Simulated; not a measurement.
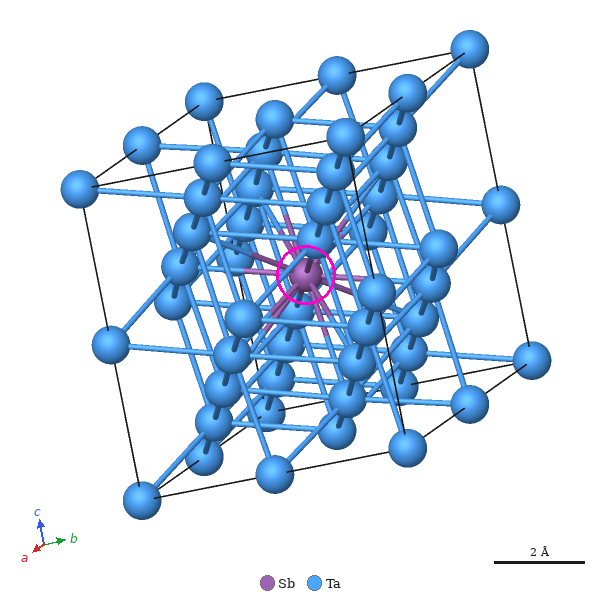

Ball-and-stick drawing of the structure, looking slightly off an axis. The edges of the supercell are marked. The host is Ta, in a cell of 32 sites, and the cell is neutral. A ring marks the defect's site.

Question: What kind of defect was put in?

Answer: Antimony on a tantalum site (a substitutional impurity). It is bonded to 14 Ta at about 2.9 to 3.3 Å. Some metal-metal contacts may not be counted.

The atoms were relaxed in the host's cell with DFT PBE, scalar-relativistic, plane waves, PAW.

Timing: the PBE relaxation behind this (32 atoms in its input) needed 1.9 min of wall time on 4 threads of AMD EPYC 7B13 (Zen 3), with a peak memory of 3.3 GiB. The machine was shared with other jobs. The program was a development build.
